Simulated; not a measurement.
Band-structure calculation of HgIBr (part 2 of 2)

The same run, continued: HgIBr (6 atoms in the cell); DFT, HSE06, plane waves, PAW, no spin polarisation; cutoff 420 eV, 4×4×2 k-mesh, fixed occupations. The structure derives from a Materials Project entry. The geometry comes from this level: r2scan-rvv10 (a point of a series of strains).

Geometry of the input (Å; fractional positions):
```
2.2765  -3.6011  0.0000
2.2765  3.6011  0.0000
0.0000  0.0000  13.0766
Hg 0.8421  0.1579  0.5006
Hg 0.1579  0.8421  0.0006
I  0.8890  0.1110  0.1386
I  0.1110  0.8890  0.6386
Br 0.5841  0.4159  0.3728
Br 0.4159  0.5841  0.8728
```

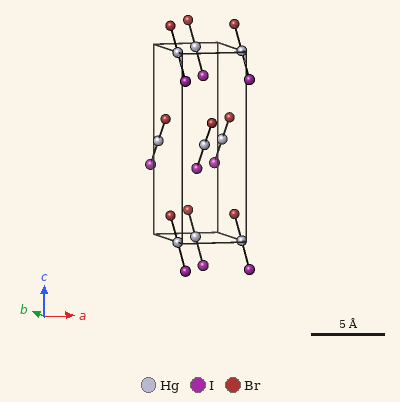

Figure 1. The structure (ball-and-stick view of the cell 2 times as large as that of the calculation, set on its symmetry axes, seen at an oblique angle). An atom can appear more than once, as a periodic image.

**The program's output, continued**
```
SCF iter   1: F=—  HF=-48241.157216 eV  |F-HF|=—  |Δ(HF+E_count)|=         —  Δρ=5.72e-3  dr2=5.26e-2  ethr=1.37e-6  ⟨swp⟩=6.8  Hψ=3343  notcnv=0
preconditioner: auto → none  [insulator: Δε(μ)=2.922 eV  Ē_g=10.961 eV  n_scr=50 (ndim 8)  ℏωp=18.3 eV  f_vac=0.129]
SCF iter   2: F=—  HF=-48241.140945 eV  |F-HF|=—  |Δ(HF+E_count)|=   1.63e-2  Δρ=2.29e-3  dr2=7.35e-3  ethr=1.37e-6  ⟨swp⟩=4.2  Hψ=2616  notcnv=0
SCF iter   3: F=—  HF=-48241.164148 eV  |F-HF|=—  |Δ(HF+E_count)|=   2.32e-2  Δρ=1.44e-3  dr2=2.85e-3  ethr=1.37e-6  ⟨swp⟩=4.1  Hψ=2385  notcnv=0
SCF iter   4: F=—  HF=-48241.163385 eV  |F-HF|=—  |Δ(HF+E_count)|=   7.64e-4  Δρ=3.29e-4  dr2=1.62e-4  ethr=1.37e-6  ⟨swp⟩=3.2  Hψ=1836  notcnv=0
SCF iter   5: F=—  HF=-48241.163840 eV  |F-HF|=—  |Δ(HF+E_count)|=   4.56e-4  Δρ=1.56e-4  dr2=8.28e-5  ethr=1.15e-7  ⟨swp⟩=4.1  Hψ=1949  notcnv=0
SCF iter   6: F=—  HF=-48241.163822 eV  |F-HF|=—  |Δ(HF+E_count)|=   1.79e-5  Δρ=5.07e-5  dr2=1.66e-5  ethr=8.95e-8  ⟨swp⟩=3.5  Hψ=1748  notcnv=0
SCF iter   7: F=-48241.163819 eV  HF=-48241.163819 eV  |F-HF|=4.54e-9  |Δ(HF+E_count)|=   3.77e-6  Δρ=1.63e-5  dr2=4.30e-6  ethr=1.43e-8  ⟨swp⟩=3.2  Hψ=1702  notcnv=0
SCF 2 stopped early in 7 iterations: F = -48241.163819 eV  dr2 = 4.30e-6
  Residual-converged pass: ⟨swp⟩=4.0  Hψ=2372  notcnv=0  max |occ|·‖R‖ = 5.9e-6 eV (tolerance 6.7e-6 eV)  dr2=4.30e-6  dr2_onsite=7.07e-8  max |Δocc| = 0.0e0
  greatest PAW one-centre occupation: 1.001 electrons in one spin orbital (limit 2), on the Hg atom at site 1 (counted from 0), in its partial waves of l = 0
hybrid outer 1: dexx = +2.813e-2 eV, tail = 9.86e-5 eV
Exchange kernel: α = 0.2500, screened, ω = 0.2079 Å⁻¹, Wigner–Seitz truncation, v(0) = 1041.0837 eV·Å³, q-mesh 4×4×2, nearest image of the exchange supercell L = 17.04 Å, pair-density grid 20×20×60, without the augmentation charges, whose exchange is taken in its separable form by FFT convolution over the k-point mesh (sized by the pseudopotential files, 27×27×90 at the most), smooth part of the exact exchange by density-matrix convolution
Frozen-core exchange: fock
SCF iter   1: F=—  HF=-48241.164227 eV  |F-HF|=—  |Δ(HF+E_count)|=         —  Δρ=4.88e-5  dr2=2.78e-6  ethr=5.60e-7  ⟨swp⟩=3.1  Hψ=1691  notcnv=0
preconditioner: auto → none  [insulator: Δε(μ)=2.973 eV  Ē_g=10.945 eV  n_scr=50 (ndim 8)  ℏωp=18.3 eV  f_vac=0.133]
SCF iter   2: F=—  HF=-48241.164226 eV  |F-HF|=—  |Δ(HF+E_count)|=   3.00e-7  Δρ=1.73e-5  dr2=3.39e-7  ethr=2.97e-9  ⟨swp⟩=4.0  Hψ=2111  notcnv=0
SCF iter   3: F=—  HF=-48241.164227 eV  |F-HF|=—  |Δ(HF+E_count)|=   7.45e-7  Δρ=6.73e-6  dr2=8.18e-8  ethr=2.45e-10  ⟨swp⟩=4.6  Hψ=2067  notcnv=0  defer=2
SCF iter   4: F=—  HF=-48241.164227 eV  |F-HF|=—  |Δ(HF+E_count)|=   2.01e-8  Δρ=1.38e-6  dr2=3.88e-9  ethr=7.90e-11  ⟨swp⟩=3.0  Hψ=1732  notcnv=0
SCF iter   5: F=-48241.164227 eV  HF=-48241.164227 eV  |F-HF|=6.18e-10  |Δ(HF+E_count)|=   1.14e-8  Δρ=6.45e-7  dr2=9.62e-10  ethr=4.13e-12 (applied; sched 2.68e-12)  ⟨swp⟩=5.2  Hψ=2237  notcnv=0  defer=2
SCF 3 converged in 5 iterations: F = -48241.164227 eV  dr2 = 9.62e-10
  Residual-converged pass: ⟨swp⟩=3.0  Hψ=1570  notcnv=0  max |occ|·‖R‖ = 7.6e-7 eV (tolerance 7.7e-7 eV)  dr2=9.63e-10  dr2_onsite=7.62e-11  max |Δocc| = 0.0e0
hybrid outer 2: dexx = +1.369e-6 eV, tail = 5.96e-8 eV, Δε = 2.56e-3 eV (about 6.84e-5 eV left of the loop's levels), ΔF = 9.61e-3 eV/Å (tail 1.22e-3)
Exchange kernel: α = 0.2500, screened, ω = 0.2079 Å⁻¹, Wigner–Seitz truncation, v(0) = 1041.0837 eV·Å³, q-mesh 4×4×2, nearest image of the exchange supercell L = 17.04 Å, pair-density grid 20×20×60, without the augmentation charges, whose exchange is taken in its separable form by FFT convolution over the k-point mesh (sized by the pseudopotential files, 27×27×90 at the most), smooth part of the exact exchange by density-matrix convolution
Frozen-core exchange: fock
SCF iter   1: F=—  HF=-48241.164228 eV  |F-HF|=—  |Δ(HF+E_count)|=         —  Δρ=2.30e-6  dr2=5.57e-9  ethr=3.39e-10  ⟨swp⟩=3.6  Hψ=1628  notcnv=0
preconditioner: auto → none  [insulator: Δε(μ)=2.973 eV  Ē_g=10.944 eV  n_scr=50 (ndim 8)  ℏωp=18.3 eV  f_vac=0.133]
SCF iter   2: F=-48241.164228 eV  HF=-48241.164228 eV  |F-HF|=4.37e-11  |Δ(HF+E_count)|=   1.28e-9  Δρ=4.49e-7  dr2=2.61e-10  ethr=5.61e-12  ⟨swp⟩=3.3  Hψ=1922  notcnv=0
SCF 4 converged in 2 iterations: F = -48241.164228 eV  dr2 = 2.61e-10
  Residual-converged pass: ⟨swp⟩=3.0  Hψ=1528  notcnv=0  max |occ|·‖R‖ = 1.5e-6 eV (tolerance 1.6e-6 eV)  dr2=2.65e-10  dr2_onsite=4.29e-11  max |Δocc| = 0.0e0
hybrid outer 3: dexx = +1.225e-9 eV, tail = 6.29e-10 eV, Δε = 2.23e-4 eV (about 2.90e-5 eV left of the loop's levels), ΔF = 2.21e-4 eV/Å (tail 1.36e-4)
the search or the solves at the SCF's close seem to have found levels that the self-consistency loop had missed (the run counts 1). By its estimate they hold under 1e-12 electrons; where the run keeps them, the occupations were computed again with them
NSCF: frozen V_eff on 10 k-points
hybrid SCF converged: 3 outer / 14 inner (+3 warm-up), last move |dexx| = 1.23e-9 eV, tail = 6.29e-10 eV
Stability not checked: this state was not tested for a lower state beside it, because the functional holds exact exchange (a hybrid, or Hartree-Fock), whose exchange loop this test does not read (fock_operator; see scf.lower_state_search)
Free energy (F): -48241.164228 eV
Frozen-core exchange: fock
Harris-Foulkes:  -48241.164228 eV  (|F-HF|=4.37e-11)
Internal energy: -48241.164228 eV  (E = F + TS)
E sigma→0 (E₀):  -48241.164228 eV
Fermi energy:    4.225918 eV
--- Per-component energies (eV) ---
  E_band       = -2106.043736
  E_kinetic    = 1846.923052
  E_local      = -12851.390861  (includes V_loc(G=0)·N_el)
  E_nonlocal   = 109.160050
  E_hartree    = 5856.855747
  E_xc         = -971.603058
  E_vxc        = -783.590451  (∫ρ·V_xc dr)
  E_exx        = -282.036125  (= α·E_x^exact, valence–valence)
  E_paw        = -34002.464061  (= ΣΔE_a)
  E_vpaw       = -1576.787126  (= ΣTr[D̂ρ^β])
  E_aug_tail   = 0.001889  (compensation charges beyond the density's cutoff)
  E_ewald      = -7941.505196
  E_core_change = -5.105664  (= ΣΔE_core)
  E_smearing   = -0.000000  (= −TS)
  E_closure    = -0.000000  (closes the sum)
  Σ components = -48241.164228   (vs F -48241.164228, Δ=-7.28e-12)
--- Forces (eV/Å), atoms counted from 1 ---
  atom   1  Hg    -0.00000000     0.02942091     0.00964491
  atom   2  Hg     0.00000000    -0.02942091     0.00964491
  atom   3  I     -0.00000000    -0.07971414    -0.10338798
  atom   4  I     -0.00000000     0.07971414    -0.10338798
  atom   5  Br     0.00000000    -0.10778932     0.09377757
  atom   6  Br     0.00000000     0.10778932     0.09377757
  max |Σ_I F_I| component: 6.90e-5 eV/Å
--- Stress (GPa, compression-positive) ---
        1.378023       0.000000       0.000000
        0.000000       0.827321       0.000000
        0.000000       0.000000       0.682783
  P = ⅓ Tr σ = 0.9627 GPa (9.627 kbar)
--- Band table (eV; the first three rows and the last of 14) ---
  k-point 0: bands = ["-114.2016", "-114.2016", "-61.5062", "-61.5062", "-61.3681", "-61.3681", "-61.3582", "-61.3582", "-42.1337", "-42.1337", "-42.0694", "-42.0694", "-42.0633", "-42.0633", "-41.8914", "-41.8914", "-41.8897", "-41.8897", "-11.0029", "-10.9697", "-8.5831", "-8.4899", "-3.1946", "-3.1110", "-2.7616", "-2.7270", "-2.7270", "-2.7257", "-2.3690", "-2.3684", "-2.2858", "-2.2838", "0.0814", "0.6299", "1.9426", "2.5761", "3.0285", "3.1260", "3.1435", "3.6129", "4.0555", "4.0630", "4.1799", "4.2130", "7.1987", "8.4550", "9.6310", "9.7428", "11.1200"]
  k-point 1: bands = ["-114.2017", "-114.2017", "-61.5062", "-61.5062", "-61.3681", "-61.3681", "-61.3582", "-61.3582", "-42.1337", "-42.1337", "-42.0694", "-42.0694", "-42.0633", "-42.0633", "-41.8914", "-41.8914", "-41.8897", "-41.8897", "-10.9865", "-10.9865", "-8.5366", "-8.5366", "-3.1500", "-3.1500", "-2.7461", "-2.7461", "-2.7263", "-2.7263", "-2.3687", "-2.3687", "-2.2849", "-2.2849", "0.2929", "0.2929", "2.4139", "2.4139", "3.1347", "3.1347", "3.1644", "3.1644", "4.0593", "4.0593", "4.2259", "4.2259", "7.8141", "7.8141", "9.7147", "9.7147", "11.1410"]
  k-point 2: bands = ["-114.2017", "-114.2016", "-61.5061", "-61.5061", "-61.3681", "-61.3681", "-61.3582", "-61.3582", "-42.1337", "-42.1337", "-42.0694", "-42.0693", "-42.0632", "-42.0632", "-41.8913", "-41.8913", "-41.8897", "-41.8897", "-10.9241", "-10.9036", "-8.4407", "-8.3845", "-3.1250", "-3.0400", "-2.7614", "-2.7450", "-2.6421", "-2.6304", "-2.3667", "-2.3564", "-2.2695", "-2.2689", "0.1979", "0.3478", "1.7023", "2.1845", "2.4515", "2.5076", "2.9516", "3.1013", "3.3934", "3.6012", "3.9562", "4.0799", "7.8147", "8.2773", "10.1000", "10.1979", "11.0492"]
  k-point 13: bands = ["-114.2017", "-114.2017", "-61.5059", "-61.5059", "-61.3681", "-61.3681", "-61.3582", "-61.3582", "-42.1337", "-42.1337", "-42.0692", "-42.0692", "-42.0631", "-42.0631", "-41.8912", "-41.8912", "-41.8897", "-41.8897", "-10.7883", "-10.7883", "-8.1887", "-8.1887", "-2.8677", "-2.8677", "-2.6043", "-2.6043", "-2.5995", "-2.5995", "-2.3543", "-2.3543", "-2.2884", "-2.2884", "-0.0581", "-0.0581", "1.1039", "1.1039", "2.1385", "2.1385", "2.2779", "2.2779", "3.5644", "3.5644", "3.6738", "3.6738", "7.5634", "7.5634", "10.2322", "10.2322", "11.7262"]
```

**File v_z.tsv**
```
# z_ang	v_es[eV]	v_tot[eV]
# format = dft-planar-average/11
# xc	hse06
# density_cutoff_ev	1680
# datasets	Hg=:simpson_from_first_knot:soft:fock:shift=0	I=:simpson_from_first_knot:soft:fock:shift=0	Br=:simpson_from_first_knot:soft:fock:shift=0
# lattice	2.276474539	-3.601061249	0.000000000
# lattice	2.276474539	3.601061249	0.000000000
# lattice	0.000000000	0.000000000	13.076618618
# sites	6
# site	80	2.276474539	-2.464037916	6.546084082
# site	80	2.276474539	2.464037916	0.007774773
# site	53	2.276474539	-2.801982234	1.812722365
# site	53	2.276474539	2.801982234	8.351031674
# site	35	2.276474539	-0.605386890	4.874718518
# site	35	2.276474539	0.605386890	11.413027827
0.000000	4.178573e-1	-7.899993e0
0.145296	5.365795e-1	-7.771960e0
0.290592	9.878351e-1	-7.233125e0
0.435887	1.774714e0	-6.301893e0
0.581183	2.836326e0	-5.071384e0
0.726479	3.893916e0	-3.857931e0
0.871775	4.516211e0	-3.130787e0
1.017070	4.557771e0	-3.069577e0
1.162366	4.357009e0	-3.358806e0
1.307662	4.349809e0	-3.521544e0
1.452958	4.627223e0	-3.378322e0
1.598253	5.052731e0	-3.019262e0
1.743549	5.397644e0	-2.658756e0
1.888845	5.496719e0	-2.462577e0
2.034141	5.375610e0	-2.395056e0
2.179436	5.248417e0	-2.232580e0
2.324732	5.375695e0	-1.720509e0
2.470028	5.933927e0	-7.080745e-1
2.615324	6.927058e0	7.583823e-1
2.760619	8.136900e0	2.446493e0
2.905915	9.190377e0	3.954594e0
3.051211	9.875359e0	5.034107e0
3.196507	1.027426e1	5.743557e0
3.341803	1.049089e1	6.139642e0
3.487098	1.055169e1	6.218245e0
3.632394	1.045737e1	5.990383e0
3.777690	1.018497e1	5.445551e0
3.922986	9.692632e0	4.572837e0
4.068281	8.673048e0	3.102565e0
4.213577	6.928336e0	9.085603e-1
4.358873	4.810800e0	-1.657318e0
4.504169	2.860213e0	-4.130848e0
4.649464	1.411985e0	-6.093117e0
4.794760	5.742985e-1	-7.298657e0
4.940056	3.629110e-1	-7.655448e0
5.085352	7.582171e-1	-7.182478e0
5.230647	1.707163e0	-6.011041e0
5.375943	3.062936e0	-4.430101e0
5.521239	4.419640e0	-2.984921e0
5.666535	5.022663e0	-2.433451e0
5.811830	4.463295e0	-3.109921e0
5.957126	3.245582e0	-4.492002e0
6.102422	2.065096e0	-5.869495e0
6.247718	1.172991e0	-6.944434e0
6.393014	6.249298e-1	-7.626699e0
6.538309	4.178573e-1	-7.899993e0
6.683605	5.365795e-1	-7.771960e0
6.828901	9.878351e-1	-7.233125e0
6.974197	1.774714e0	-6.301893e0
7.119492	2.836326e0	-5.071384e0
7.264788	3.893916e0	-3.857931e0
7.410084	4.516211e0	-3.130787e0
7.555380	4.557771e0	-3.069577e0
7.700675	4.357009e0	-3.358806e0
7.845971	4.349809e0	-3.521544e0
7.991267	4.627223e0	-3.378322e0
8.136563	5.052731e0	-3.019262e0
8.281858	5.397644e0	-2.658756e0
8.427154	5.496719e0	-2.462577e0
8.572450	5.375610e0	-2.395056e0
8.717746	5.248417e0	-2.232580e0
8.863042	5.375695e0	-1.720509e0
9.008337	5.933927e0	-7.080745e-1
9.153633	6.927058e0	7.583823e-1
9.298929	8.136900e0	2.446493e0
9.444225	9.190377e0	3.954594e0
9.589520	9.875359e0	5.034107e0
9.734816	1.027426e1	5.743557e0
9.880112	1.049089e1	6.139642e0
10.025408	1.055169e1	6.218245e0
10.170703	1.045737e1	5.990383e0
10.315999	1.018497e1	5.445551e0
10.461295	9.692632e0	4.572837e0
10.606591	8.673048e0	3.102565e0
10.751886	6.928336e0	9.085603e-1
10.897182	4.810800e0	-1.657318e0
11.042478	2.860213e0	-4.130848e0
11.187774	1.411985e0	-6.093117e0
11.333069	5.742985e-1	-7.298657e0
11.478365	3.629110e-1	-7.655448e0
11.623661	7.582171e-1	-7.182478e0
11.768957	1.707163e0	-6.011041e0
11.914253	3.062936e0	-4.430101e0
12.059548	4.419640e0	-2.984921e0
12.204844	5.022663e0	-2.433451e0
12.350140	4.463295e0	-3.109921e0
12.495436	3.245582e0	-4.492002e0
12.640731	2.065096e0	-5.869495e0
12.786027	1.172991e0	-6.944434e0
12.931323	6.249298e-1	-7.626699e0
```

**Key numbers**

| quantity | value |
| --- | --- |
| outcome | converged |
| space group (tolerance 0.01 Å) | Cmc2₁ (36) |
| electrons treated | 88 |
| free energy | −48241.1642 eV |
| Fermi energy | 4.226 eV |
| gap on the k-point mesh | 2.97 eV |
| pressure | 0.96 GPa |
| largest force (length of the vector) | 0.143 eV/Å |
| hardware | 4 threads of Arm Neoverse V1, 24 GiB of memory available, shared host |
| wall time | 2.9 min (CPU time 11 min) |
| peak memory | 3.6 GiB |

**Notes**

The program warns: the exchange loop's threshold is looser than advised for the stress; the SCF threshold is looser than advised for the printed stress. Spin–orbit coupling is left out, which matters for Hg.
